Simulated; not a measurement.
Single-point calculation of Ti$_{2}$Co (part 2 of 2)

Continued. System: Ti$_{2}$Co (Fd-3m, 6 atoms in the cell). Method: DFT r2SCAN, scalar-relativistic, plane waves, PAW, spin-polarised; cutoff 500 eV, 10×10×10 k-mesh, Gaussian smearing of 0.1 eV, collinear spins. The structure derives from an entry of the Crystallography Open Database. It belongs to a series of runs on one base structure; here: volume × 0.91.

Geometry of the input (Å; fractional positions):
```
0.0000  3.4541  3.4541
3.4541  0.0000  3.4541
3.4541  3.4541  0.0000
Ti 0.6250  0.6250  0.6250
Ti 0.1250  0.6250  0.6250
Ti 0.6250  0.6250  0.1250
Ti 0.6250  0.1250  0.6250
Co 0.0000  0.0000  0.0000
Co 0.2500  0.2500  0.2500
```

Output, continued
```
--- Stress (GPa, compression-positive) ---
       11.619425      -0.000000      -0.000000
       -0.000000      11.619425       0.000000
        0.000000       0.000000      11.619425
  P = ⅓ Tr σ = 11.6194 GPa (116.194 kbar)
--- Band table (eV; the first three rows and the last of 94) ---
  k-point 0 ↑: bands = ["-83.7012", "-83.6987", "-45.4897", "-45.4897", "-45.4897", "-45.4787", "-45.4787", "-45.4787", "-43.0416", "-42.4648", "-42.4648", "-42.4648", "-19.8897", "-18.6027", "-18.6027", "-18.6027", "-18.1900", "-18.1900", "-17.2853", "-17.2853", "-17.2853", "-17.1255", "-17.1255", "-17.1255", "9.0210", "11.4759", "12.5133", "12.5133", "12.5133", "13.3389", "13.3389", "13.4090", "13.4090", "13.4090", "13.5435", "13.5435", "13.5435", "13.9364", "13.9364", "14.9724", "14.9724", "14.9724", "15.2039", "15.2039", "19.6291", "19.6897", "19.6897", "19.6897", "19.8331", "19.8331", "19.8331", "19.9558", "19.9558"]
  k-point 1 ↑: bands = ["-83.7011", "-83.6988", "-45.4898", "-45.4898", "-45.4896", "-45.4789", "-45.4787", "-45.4787", "-43.0315", "-42.4759", "-42.4649", "-42.4649", "-19.8509", "-18.5941", "-18.5847", "-18.5847", "-18.1817", "-18.1817", "-17.3078", "-17.3078", "-17.2852", "-17.1833", "-17.1329", "-17.1329", "9.1382", "11.5708", "12.5315", "12.5315", "12.5478", "13.1221", "13.3210", "13.3210", "13.3433", "13.3433", "13.7141", "13.7141", "13.7455", "13.9460", "13.9460", "14.9272", "15.0114", "15.0114", "15.2317", "15.2317", "19.1148", "19.2319", "19.2319", "19.5066", "19.6663", "19.6663", "19.6742", "19.9606", "19.9606"]
  k-point 2 ↑: bands = ["-83.7010", "-83.6989", "-45.4900", "-45.4900", "-45.4895", "-45.4792", "-45.4784", "-45.4784", "-43.0029", "-42.5071", "-42.4651", "-42.4651", "-19.7441", "-18.5640", "-18.5378", "-18.5378", "-18.1522", "-18.1522", "-17.3811", "-17.3811", "-17.3474", "-17.2850", "-17.1458", "-17.1458", "9.4799", "11.8096", "12.5835", "12.5835", "12.5944", "12.8333", "13.2329", "13.2329", "13.3566", "13.3566", "13.8639", "13.9414", "13.9414", "14.0513", "14.0513", "14.8072", "15.0671", "15.0671", "15.3956", "15.3956", "18.1643", "18.5122", "18.5122", "18.9255", "19.4883", "19.4883", "19.6339", "19.9315", "19.9315"]
  k-point 46 ↓: bands = ["-81.1807", "-81.1807", "-43.0124", "-43.0124", "-43.0021", "-43.0021", "-42.9929", "-42.9929", "-42.3028", "-42.3028", "-42.0199", "-42.0199", "-18.2962", "-18.2962", "-17.8047", "-17.8047", "-17.4945", "-17.4945", "-17.4638", "-17.4638", "-17.1258", "-17.1258", "-16.7969", "-16.7969", "11.9073", "11.9073", "13.1837", "13.1837", "14.3382", "14.3382", "14.4090", "14.4090", "14.9498", "14.9498", "15.0704", "15.0704", "15.1747", "15.1747", "16.1501", "16.1501", "16.2155", "16.2155", "17.2649", "17.2649", "17.6764", "17.6764", "17.9584", "17.9584", "18.7317", "18.7317", "18.9278", "18.9278", "19.9435"]
--- Löwdin populations: 6 sites ---
  site symbol       q [e]    m [muB]
     0     Ti     11.9646     0.3680
     1     Ti     11.9646     0.3680
     2     Ti     11.9646     0.3680
     3     Ti     11.9646     0.3680
     4     Co     16.6135     1.5856
     5     Co     16.6135     1.5856
  spilling = 0.011155 (of n_electrons = 82.000000)
```

File populations.tsv
```
# site	symbol	l	j	q_up	q_dn
# orbitals = lowdin
# n_electrons = 82.000000
# spilling = 0.011155
0	Ti	0_3S	-	0.938498	0.935805
0	Ti	0_4S	-	0.426646	0.460017
0	Ti	1_3P	-	2.981891	2.980605
0	Ti	2_3D	-	1.819266	1.421851
1	Ti	0_3S	-	0.938498	0.935805
1	Ti	0_4S	-	0.426646	0.460017
1	Ti	1_3P	-	2.981891	2.980605
1	Ti	2_3D	-	1.819266	1.421851
2	Ti	0_3S	-	0.938498	0.935805
2	Ti	0_4S	-	0.426646	0.460017
2	Ti	1_3P	-	2.981891	2.980605
2	Ti	2_3D	-	1.819266	1.421851
3	Ti	0_3S	-	0.938498	0.935805
3	Ti	0_4S	-	0.426646	0.460017
3	Ti	1_3P	-	2.981891	2.980605
3	Ti	2_3D	-	1.819266	1.421851
4	Co	0_3S	-	0.993105	0.993479
4	Co	0_4S	-	0.433145	0.435904
4	Co	1_3P	-	2.998405	2.998691
4	Co	2_3D	-	4.674891	3.085872
5	Co	0_3S	-	0.993105	0.993479
5	Co	0_4S	-	0.433145	0.435904
5	Co	1_3P	-	2.998405	2.998691
5	Co	2_3D	-	4.674891	3.085872
```

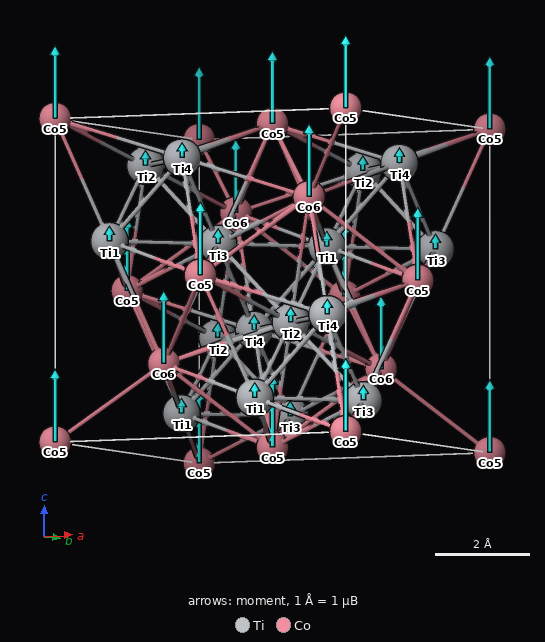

Magnetic moments of the sites as teal arrows (ball-and-stick view of the cell 4 times as large as that of the calculation, set on its symmetry axes, seen at an oblique angle; atoms are numbered from 1 in the order of the input); small moments hardly show. The run is collinear, so the axis drawn is arbitrary. Site moments: Co5, Co6 (1.59 μB); all 4 Ti atoms (0.35 μB). They are counted near the atoms and needn't add up to the moment of the cell.

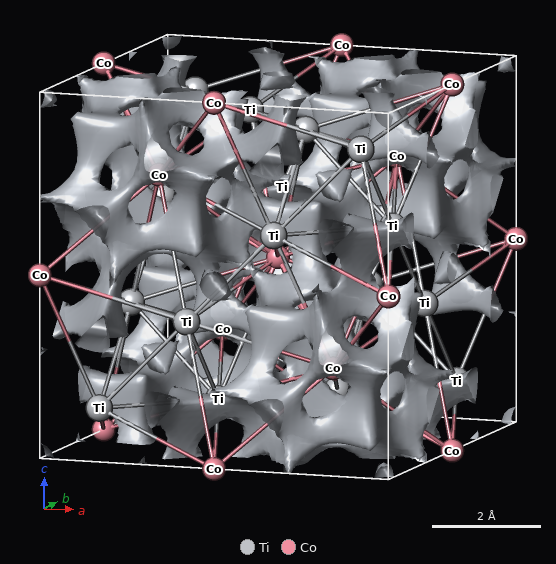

Isosurface of the ELF at 0.4 (grey), seen slightly off an axis. Core shells and regions of very low density are left out. Sticks mark near contacts. The outline is the cell set on symmetry axes. Along the contacts the grid gives the following. Ti–Ti (2.44 Å): the ELF is about 0.15 at the midpoint (no shared electron pair). The fields are those of the smooth PAW valence density.

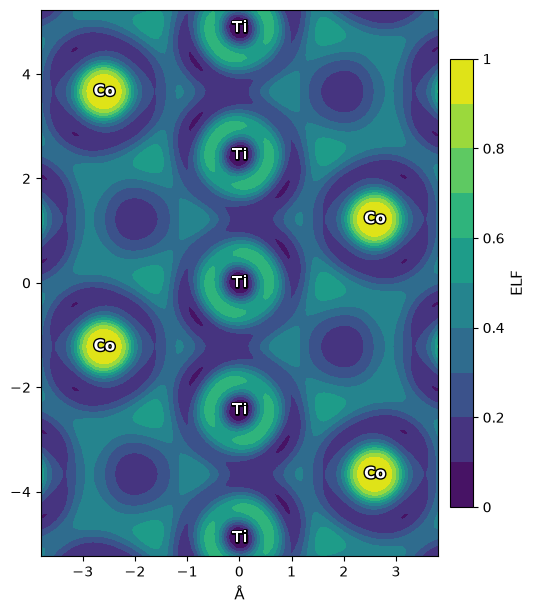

Electron localisation function on the (110) plane of the conventional cell. The section cuts through Ti and Co sites. Ti–Ti (2.44 Å): the ELF is about 0.15 at the midpoint (no localised pair between them). Ti–Co (2.86 Å): the ELF is about 0.35 at the midpoint, as expected for nearly free electrons, as in a simple metal. 5. The strong features right at Ti and Co lie inside the PAW spheres (semicore, d or f shells) and say nothing about bonding.

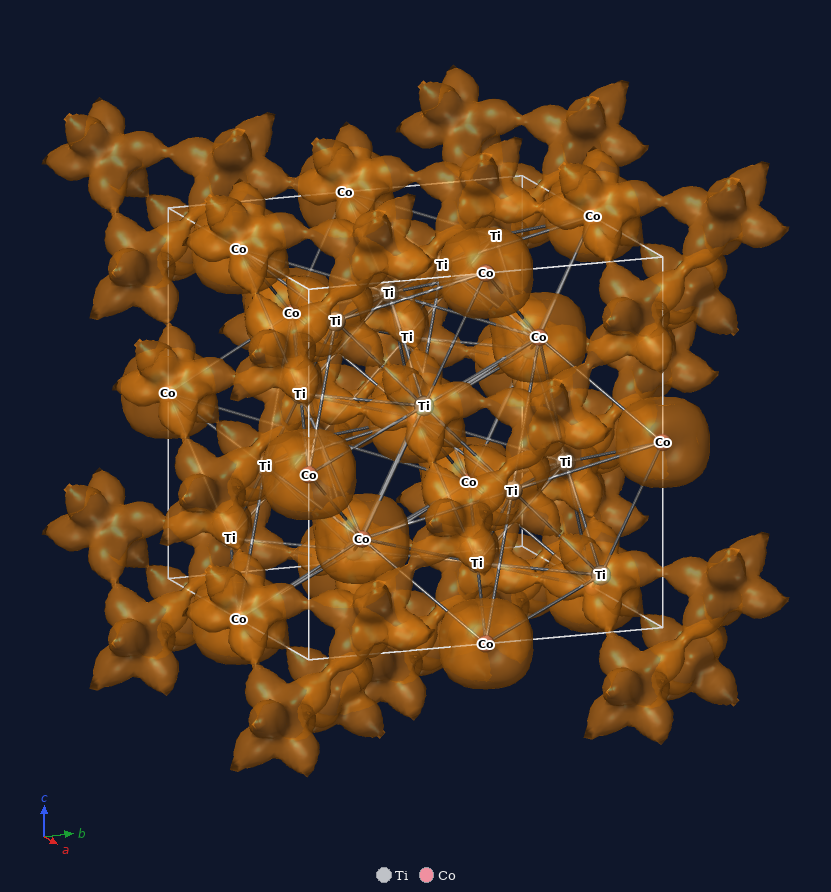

Isosurfaces of the spin density (up minus down) at +0.08 (orange) and −0.08 e/Å³ (purple), seen slightly off an axis. Sticks mark near contacts. The outline is the cell set on symmetry axes. The cell of the calculation (6 atoms) carries 4.4 μB net. Only one sign reaches the isovalue.

Summary

- outcome: converged
- space group (tolerance 0.01 Å): Fd-3m (227)
- electrons treated: 82
- free energy: −20277.3695 eV
- Fermi energy: 15.995 eV
- gap on the k-point mesh: none (metallic)
- net moment of the cell: 4.43 μB
- integrated absolute moment: 5.49 μB
- pressure: 11.62 GPa
- largest force (length of the vector): under 0.001 eV/Å
- hardware: 2 threads of Intel Xeon @ 2.50GHz (Skylake/Cascade Lake), 189 GiB of memory available, shared host
- wall time: 1.7 min (CPU time 3.2 min)
- peak memory: 0.89 GiB

The electronic state found may not be the lowest one. Warnings of the run: no lower state was ruled out. The cell is under a pressure of 11.6 GPa at this level, so it is not at its volume of zero pressure.
